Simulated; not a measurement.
**Run report: GdZr7O16 (charge −1), field-gradient calculation (part 1 of 2)**

System: GdZr7O16 (defect cell, 24 atoms in the cell, total charge −1).
Method: DFT, revPBE, plane waves, PAW, Ueff = 2 eV on Zr d, spin-polarised.

The structure derives from a Materials Project entry. Figures and captions count atoms from 1; the log counts them from 0 in places.

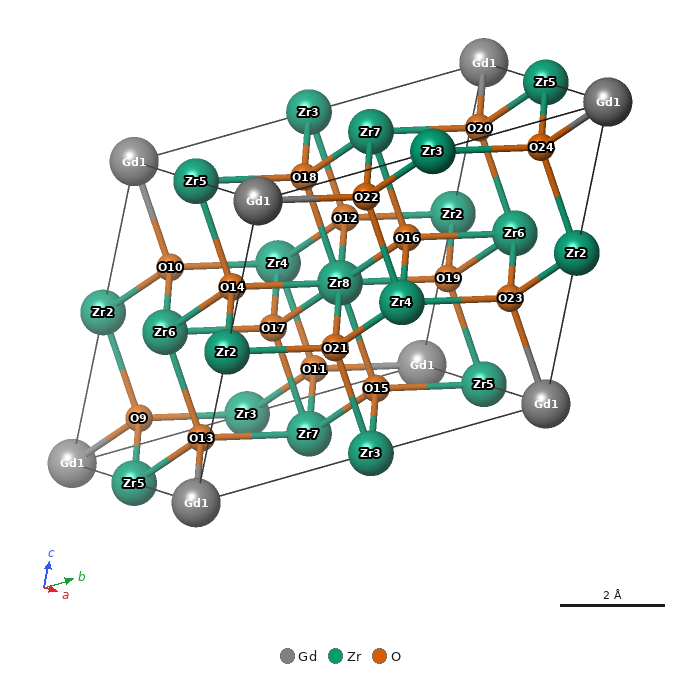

*The structure as given in the input (ball-and-stick view of the cell of the calculation, seen slightly off an axis; atoms are numbered from 1 in the order of the input).*

Near neighbours in the crystal (not all of them lie inside the picture): Gd has 8 O at 2.20 Å; Zr has 8 O at 2.20 Å; O has 1 Gd at 2.20 Å and 3 Zr at 2.20 Å; O has 4 Zr at 2.20 Å.

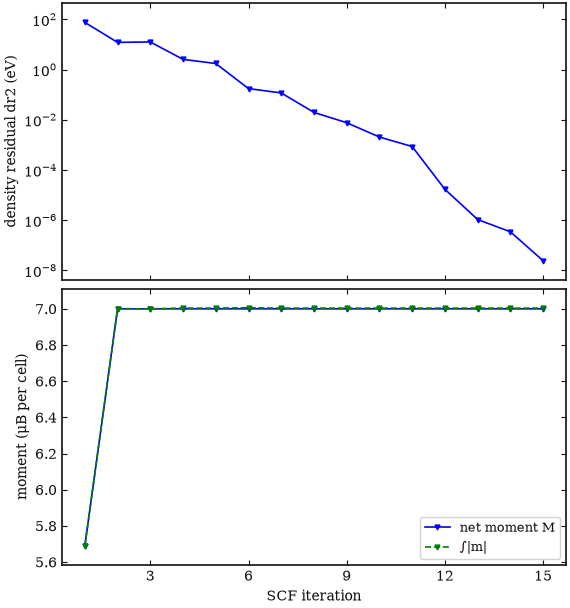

*Convergence of the self-consistent field: density residual dr2 and magnetic moment against the SCF iteration.*

The residual falls almost steadily, with no more than small rises. The net moment goes from 5.7 to 7.0 μB per cell.

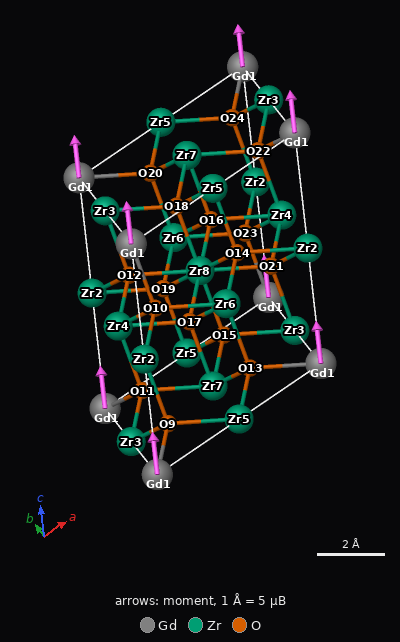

*Magnetic moments of the sites as pink arrows (ball-and-stick view of the cell of the calculation, seen slightly off an axis; atoms are numbered from 1 in the order of the input); small moments hardly show. The run is collinear, so the axis drawn is arbitrary.*

Site moments: Gd1 (6.72 μB). They are counted near the atoms and needn't add up to the moment of the cell.

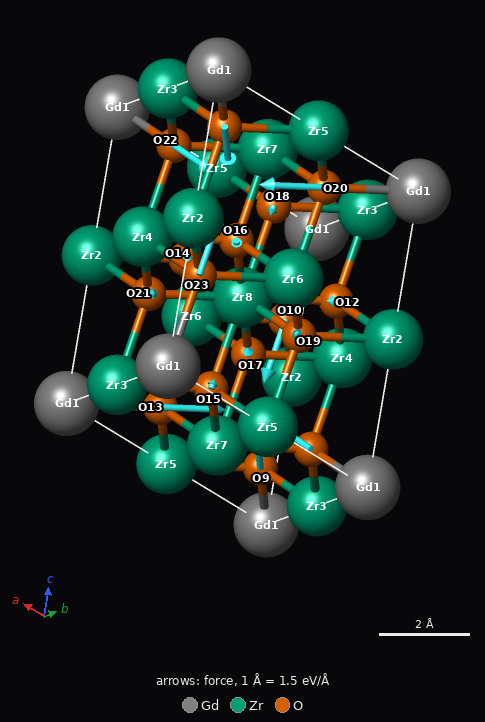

*Forces on the atoms as teal arrows (ball-and-stick view of the cell of the calculation, seen at an oblique angle; atoms are numbered from 1 in the order of the input).*

The largest act on O9, O10, O11, O13, O20, O22 and 2 more (2.31 eV/Å). The geometry is not a stationary point of this energy.

These pictures come from the run below.

## Input
```yaml
crystal:
  lattice:
    - [0.0, 5.0901454116, 5.0901454116]
    - [5.0901454116, 0.0, 5.0901454116]
    - [5.0901454116, 5.0901454116, 0.0]
  atoms:
    - { symbol: Gd, position: [0.0, 0.0, 0.0], spin: 7.0 }
    - { symbol: Zr, position: [0.0, 0.0, 0.5] }
    - { symbol: Zr, position: [0.0, 0.5, 0.0] }
    - { symbol: Zr, position: [0.0, 0.5, 0.5] }
    - { symbol: Zr, position: [0.5, 0.0, 0.0] }
    - { symbol: Zr, position: [0.5, 0.0, 0.5] }
    - { symbol: Zr, position: [0.5, 0.5, 0.0] }
    - { symbol: Zr, position: [0.5, 0.5, 0.5] }
    - { symbol: O, position: [0.125, 0.125, 0.125] }
    - { symbol: O, position: [0.125, 0.125, 0.625] }
    - { symbol: O, position: [0.125, 0.625, 0.125] }
    - { symbol: O, position: [0.125, 0.625, 0.625] }
    - { symbol: O, position: [0.625, 0.125, 0.125] }
    - { symbol: O, position: [0.625, 0.125, 0.625] }
    - { symbol: O, position: [0.625, 0.625, 0.125] }
    - { symbol: O, position: [0.625, 0.625, 0.625] }
    - { symbol: O, position: [0.375, 0.375, 0.375] }
    - { symbol: O, position: [0.375, 0.375, 0.875] }
    - { symbol: O, position: [0.375, 0.875, 0.375] }
    - { symbol: O, position: [0.375, 0.875, 0.875] }
    - { symbol: O, position: [0.875, 0.375, 0.375] }
    - { symbol: O, position: [0.875, 0.375, 0.875] }
    - { symbol: O, position: [0.875, 0.875, 0.375] }
    - { symbol: O, position: [0.875, 0.875, 0.875] }
magnetization:
  spin_polarized: true
total_charge: -1
kpoints:
  mp_grid: { grid: [3, 3, 3], shift: [0.5, 0.5, 0.5] }
scf:
  occupations: { method: fermi_dirac, width: 0.01 }
hamiltonian:
  xc: revpbe
  pseudopotentials: { kind: paw }
  hubbard: { sites: [{ species: Zr, l: d, u_eff: 2.0 }], double_counting: amf }
output:
  forces: true
  stress: true
  populations: true
  efg:
    quadrupole_moments_barn: { Gd: 1.27, Zr: -0.176, O: -0.02558 }
    contact_densities: true
```

Run as:
```bash
dft run input.yaml --threads 1 --pin off --max-ram 3072MiB --backend cpu --events-out ev --progress --plain --runs-dir out
```

## Log
```
Warning: crystal.symmetry: narrowed to the stabiliser of the k-point mesh — unitary ops 48 → 12; excluded 36 operations that carry a point of the 3×3×3 mesh (shift [0.5, 0.5, 0.5]) off the mesh (the run samples exactly the mesh kpoints.mp_grid names, as under crystal.symmetry.detect: false, and its converged state has the mesh's symmetry, not the crystal's; ε∞, the Born charges and the force constants of a linear response (`dielectric:` by the response, `phonons.method: dfpt`) are averaged over those of the crystal's operations that the state keeps within a tolerance, where `mesh_tensors`, `unaveraged_element` or `gamma_mean_max_change_ev_ang2` stands beside them; a row that `dielectric.field_direction` solves alone is averaged likewise, with nothing beside; a Γ-centred mesh of equal divisions is mapped onto itself by every operation and keeps the whole group, as does a half-shifted one under kpoints.further_shifts: images)
Gd: projections on atomic orbitals take those of the free atom [Kr 4d10] 4f7 5s2 5p6 5d1 6s2, of charge +0.00 (hamiltonian.pseudopotentials.projection_atoms); the dataset's partial waves leave at most 2.5e-4 of an orbital's norm unspanned inside its sphere
Zr: projections on atomic orbitals take those of the free atom [Ar 3d10] 4s2 4p6 4d2 5s2, of charge +0.00 (hamiltonian.pseudopotentials.projection_atoms); the dataset's partial waves leave at most 4.4e-6 of an orbital's norm unspanned inside its sphere
O: projections on atomic orbitals take those of the free atom [He] 2s2 2p4, of charge +0.00 (hamiltonian.pseudopotentials.projection_atoms); the dataset's partial waves leave at most 1.9e-8 of an orbital's norm unspanned inside its sphere
Zr, Gd: output.efg is read without spin–orbit coupling, which moves field gradients at and beside such atoms by some per cent and up to a factor of two; PAW files take it under magnetization.noncollinear and magnetization.spin_orbit
Engine: dft, aarch64-unknown-linux-gnu
Pseudopotentials: kind: paw
Pseudopotential: Gd, paw, valence charge 18, recommended cutoff 420 eV (normal), Gd.paw
Pseudopotential: Zr, paw, valence charge 12, recommended cutoff 420 eV (normal), Zr.paw
Pseudopotential: O, paw, valence charge 6, recommended cutoff 420 eV (normal), O.paw
Functional definition: revPBE
  parameter kappa = 1.245
  parameter beta = 0.06672455060314922
  exchange = pbe_x(kappa = kappa, mu = beta*pi^2/3)
  correlation = pbe_c(beta = beta)
Crystal: 24 atoms, lattice volume = 263.767 Å³
Basis set: ecut = 420 eV, 5065 PW (Γ), exchange–correlation on 100×100×100 points (8 copies of the dense FFT grid, shifted against one another)
Bands: 127, of which v1, the nominal top of the filled ones, is band 100 counted from 1 (99 counted from 0)
Symmetry: 12 space group operations
k-points: 6 of 27
Non-local potential: Gd, projectors of the file, l = 0: 3, l = 1: 2, l = 2: 2, l = 3: 3
Non-local potential: Zr, projectors of the file, l = 0: 3, l = 1: 2, l = 2: 2, l = 3: 2
Non-local potential: O, projectors of the file, l = 0: 2, l = 1: 2, l = 2: 1
PAW form: soft (Blöchl's): semilocal exchange-correlation on the pseudo side does not see the compensation charge
PAW frozen core: Gd, regenerated for the run's functional, and the local potential with it (the file was generated under x = pbe(κ = 0.804, μ = 0.2195149727645171), c = pbe(β = 0.06672455060314922))
PAW frozen core: Zr, regenerated for the run's functional, and the local potential with it (the file was generated under x = pbe(κ = 0.804, μ = 0.2195149727645171), c = pbe(β = 0.06672455060314922))
PAW frozen core: O, regenerated for the run's functional, and the local potential with it (the file was generated under x = pbe(κ = 0.804, μ = 0.2195149727645171), c = pbe(β = 0.06672455060314922))
PAW one-centre angular grid: Gd, 590 points (default); XC on 64 Gauss nodes
PAW one-centre angular grid: Zr, 590 points (default); XC on 64 Gauss nodes
PAW one-centre angular grid: O, 110 points (default); XC on 64 Gauss nodes
Initial density: superposition of atomic densities (chi_scale 0.1, normalization cell, long waves kept (reshape's long-wave potential 0.03 eV rms))
Starting moments: Σ|m| = 7 μB on 1 of 24 sites
Initial wavefunctions: pseudopotential atomic-orbital guess
Functional: x = revpbe(κ = 1.245, μ = 0.2195149727645171), c = pbe(β = 0.06672455060314922)
SCF iter   1: F=—  HF=-47783.462646 eV  |F-HF|=—  |Δ(HF+E_count)|=         —  Δρ=9.53e-2 (↑9.53e-2 ↓5.98e-2)  dr2=7.65e1  dr2_m=4.79e0  M=5.688 μB ∫|m|=5.691 μB  β_m=0.08  ethr=3.10e-3  ⟨swp⟩=5.9  Hψ=5648  notcnv=0  defer=29
Mixer restart at iter 1: flushing history
preconditioner: auto → Kerker (q_TF=auto, 2.603 Å⁻¹)  [metal: Δε(μ)=0.005 eV  Ē_g=15.844 eV  σ=0.010 eV  W_gap=0.12  n_scr=64 (ndim 8)  ℏωp=30.9 eV  f_vac=0.000  D(μ)=33.27/eV (n_scr^D=530)]
spin=Collinear: Kerker preconditioning applied to the charge; magnetization (m = ρ↑ − ρ↓) channel mixes plain (no charge-response kernel on spin).
SCF iter   2: F=—  HF=-47782.439599 eV  |F-HF|=—  |Δ(HF+E_count)|=    1.02e0  Δρ=8.90e-2 (↑8.81e-2 ↓8.90e-2)  dr2=1.22e1  dr2_m=1.71e1  M=7.000 μB ∫|m|=7.001 μB  β_m=1.00  ethr=3.10e-3  ⟨swp⟩=2.6  Hψ=2123  notcnv=0  defer=147
preconditioner: auto → Resta (q_TF=auto, 2.603 Å⁻¹)  ε∞=4.8  [insulator: Δε(μ)=1.317 eV  Ē_g=15.967 eV  σ=0.010 eV  W_gap=1.00  n_scr=64 (ndim 8)  ℏωp=30.9 eV  f_vac=0.000  D(μ)=0.00/eV (n_scr^D=0)  ε∞_Penn≈4.8]
spin=Collinear: Resta preconditioning applied to the charge; magnetization (m = ρ↑ − ρ↓) channel mixes plain (no charge-response kernel on spin).
SCF iter   3: F=—  HF=-47779.542236 eV  |F-HF|=—  |Δ(HF+E_count)|=    2.90e0  Δρ=2.70e-2 (↑2.69e-2 ↓2.70e-2)  dr2=1.27e1  dr2_m=5.55e-2  M=7.000 μB ∫|m|=7.000 μB  β_m=0.29  ethr=3.10e-3  ⟨swp⟩=2.3  Hψ=2790  notcnv=0  defer=177
Mixer restart at iter 3: flushing history
SCF iter   4: F=—  HF=-47781.544838 eV  |F-HF|=—  |Δ(HF+E_count)|=    2.00e0  Δρ=2.35e-2 (↑1.71e-2 ↓2.35e-2)  dr2=2.57e0  dr2_m=3.93e-1  M=7.000 μB ∫|m|=7.004 μB  β_m=0.68  ethr=3.10e-3  ⟨swp⟩=3.2  Hψ=3255  notcnv=0  defer=205
Mixer restart at iter 4: flushing history
SCF iter   5: F=—  HF=-47781.960298 eV  |F-HF|=—  |Δ(HF+E_count)|=   4.15e-1  Δρ=1.49e-2 (↑1.32e-2 ↓1.49e-2)  dr2=1.76e0  dr2_m=5.75e-2  M=7.000 μB ∫|m|=7.004 μB  β_m=1.00  ethr=1.29e-3  ⟨swp⟩=3.0  Hψ=2062  notcnv=0  defer=216
SCF iter   6: F=—  HF=-47782.891895 eV  |F-HF|=—  |Δ(HF+E_count)|=   9.32e-1  Δρ=4.38e-3 (↑4.23e-3 ↓4.38e-3)  dr2=1.76e-1  dr2_m=3.06e-3  M=7.000 μB ∫|m|=7.006 μB  β_m=0.30  ethr=8.84e-4  ⟨swp⟩=3.3  Hψ=2989  notcnv=0  defer=222
Mixer restart at iter 6: flushing history
spin-set hold released at iteration 6 (site moments contracting): the magnetisation degrees of freedom join the quasi-Newton model from the next iteration; the mixer history was flushed
SCF iter   7: F=—  HF=-47783.491069 eV  |F-HF|=—  |Δ(HF+E_count)|=   5.99e-1  Δρ=3.37e-3 (↑3.18e-3 ↓3.37e-3)  dr2=1.18e-1  dr2_m=1.16e-3  M=7.000 μB ∫|m|=7.004 μB  β_m=0.65  ethr=8.84e-5  ⟨swp⟩=3.6  Hψ=2782  notcnv=0  defer=224
SCF iter   8: F=—  HF=-47784.119647 eV  |F-HF|=—  |Δ(HF+E_count)|=   6.29e-1  Δρ=1.43e-3 (↑1.43e-3 ↓1.43e-3)  dr2=1.98e-2  dr2_m=1.73e-4  M=7.000 μB ∫|m|=7.004 μB  β_m=0.65  ethr=5.91e-5  ⟨swp⟩=4.0  Hψ=2654  notcnv=0  defer=229
SCF iter   9: F=—  HF=-47784.124324 eV  |F-HF|=—  |Δ(HF+E_count)|=   4.68e-3  Δρ=8.42e-4 (↑8.42e-4 ↓6.85e-4)  dr2=7.69e-3  dr2_m=1.40e-4  M=7.000 μB ∫|m|=7.004 μB  β_m=0.77  ethr=9.95e-6  ⟨swp⟩=2.8  Hψ=2935  notcnv=0  defer=236
SCF iter  10: F=—  HF=-47784.129554 eV  |F-HF|=—  |Δ(HF+E_count)|=   5.23e-3  Δρ=3.63e-4 (↑3.42e-4 ↓3.63e-4)  dr2=2.07e-3  dr2_m=5.13e-6  M=7.000 μB ∫|m|=7.004 μB  β_m=0.88  ethr=3.87e-6  ⟨swp⟩=2.7  Hψ=2581  notcnv=0  defer=236
SCF iter  11: F=—  HF=-47784.132527 eV  |F-HF|=—  |Δ(HF+E_count)|=   2.97e-3  Δρ=3.42e-4 (↑3.42e-4 ↓2.79e-4)  dr2=8.65e-4  dr2_m=8.32e-6  M=7.000 μB ∫|m|=7.004 μB  β_m=0.68  ethr=1.04e-6  ⟨swp⟩=3.2  Hψ=2563  notcnv=0  defer=236
SCF iter  12: F=—  HF=-47784.132627 eV  |F-HF|=—  |Δ(HF+E_count)|=   9.93e-5  Δρ=4.12e-5 (↑4.12e-5 ↓3.91e-5)  dr2=1.71e-5  dr2_m=4.67e-7  M=7.000 μB ∫|m|=7.004 μB  β_m=0.84  ethr=4.35e-7  ⟨swp⟩=2.5  Hψ=2519  notcnv=0  defer=236
SCF iter  13: F=—  HF=-47784.132290 eV  |F-HF|=—  |Δ(HF+E_count)|=   3.36e-4  Δρ=1.06e-5 (↑9.82e-6 ↓1.06e-5)  dr2=1.07e-6  dr2_m=5.85e-9  M=7.000 μB ∫|m|=7.004 μB  β_m=0.89  ethr=8.59e-9  ⟨swp⟩=2.2  Hψ=2550  notcnv=0  defer=236
SCF iter  14: F=—  HF=-47784.132293 eV  |F-HF|=—  |Δ(HF+E_count)|=   2.14e-6  Δρ=6.65e-6 (↑6.38e-6 ↓6.65e-6)  dr2=3.48e-7  dr2_m=6.25e-10  M=7.000 μB ∫|m|=7.004 μB  β_m=0.87  ethr=5.36e-10  ⟨swp⟩=2.1  Hψ=2427  notcnv=0  defer=236
SCF iter  15: F=-47784.132293 eV  HF=-47784.132293 eV  |F-HF|=1.06e-8  |Δ(HF+E_count)|=   2.16e-7  Δρ=1.72e-6 (↑1.72e-6 ↓1.71e-6)  dr2=2.44e-8  dr2_m=3.08e-11  M=7.000 μB ∫|m|=7.004 μB  ethr=5.03e-11  ⟨swp⟩=10.9  Hψ=7999  notcnv=0
SCF 1 converged in 15 iterations: F = -47784.132293 eV  dr2 = 2.44e-8
  greatest PAW one-centre occupation: 1.000 electrons in one spin orbital (limit 2), on the Gd atom at site 0 (counted from 0), in its partial waves of l = 0
SCF converged after 15 iterations
Magnetization: 7.0000 μB (103.0000 up, 96.0000 down)
Absolute magnetization: 7.0040 μB (∫|ρ↑−ρ↓|, with the PAW one-centre terms)
Spin contamination: 0.0065 ħ² per cell (⟨S²⟩ above its minimum at these occupations)
Per-site moments (μB) at R_I (Å): [(6.719875359651859, 0.909190267301744), (0.001755190664574487, 0.909190267301744), (0.0017551906645740512, 0.909190267301744), (0.0017540318826141914, 0.909190267301744), (0.0017551906645752176, 0.909190267301744), (0.0017540318826142882, 0.909190267301744), (0.0017540318826143205, 0.909190267301744), (0.0007017369920091089, 0.909190267301744), (0.007040685918204335, 0.9091902673017446), (0.007040212394230847, 0.9091902673017442), (0.007040212394230465, 0.9091902673017442), (0.0004897696985641513, 0.909190267301744), (0.0070402123942306626, 0.9091902673017442), (0.0004897696985639845, 0.909190267301744), (0.000489769698564487, 0.909190267301744), (0.0004885608721036287, 0.909190267301744), (0.0004885608721036739, 0.9091902673017446), (0.0004897696985646467, 0.9091902673017442), (0.0004897696985642177, 0.9091902673017442), (0.0070402123942305715, 0.909190267301744), (0.0004897696985643599, 0.9091902673017442), (0.0070402123942303815, 0.909190267301744), (0.007040212394231005, 0.909190267301744), (0.007040685918203709, 0.909190267301744)]
Free energy (F): -47784.132293 eV
Harris-Foulkes:  -47784.132293 eV  (|F-HF|=1.06e-8)
Internal energy: -47784.132293 eV  (E = F + TS)
E sigma→0 (E₀):  -47784.132293 eV
Fermi energy:    14.823323 eV
--- Per-component energies (eV) ---
  E_band       = -263.972374
  E_kinetic    = 5618.648998
  E_local      = -10423.245375  (includes V_loc(G=0)·N_el)
  E_nonlocal   = 1570.617790
  E_hartree    = 3669.297952
  E_xc         = -2590.846716
  E_vxc        = -3150.413658  (∫ρ·V_xc dr)
  E_hubbard    = -0.273715  (on-site DFT+U / exact-exchange correction)
  E_vhub       = -0.547436  (the Hubbard potential's part of the band-sum identity)
  E_paw        = -29706.136818  (= ΣΔE_a)
  E_vpaw       = -1217.665841  (= ΣTr[D̂ρ^β])
  E_aug_tail   = 0.040000  (compensation charges beyond the density's cutoff)
  E_ewald      = -15921.500099
  E_core_change = -0.734310  (= ΣΔE_core)
  E_smearing   = -0.000000  (= −TS)
  E_closure    = 0.000000  (closes the sum)
  E_deformation_potential = -22.094239  (in the stress; not in F)
  Σ components = -47784.132293   (vs F -47784.132293, Δ=0.00e0)
DFT+U double counting: amf (around mean field; hamiltonian.hubbard.double_counting)
```

The run behind this (24 atoms in its input) took 90 s (wall time) on one thread of Arm Neoverse V1. The host was shared, so the time is rough. The program was a development build.
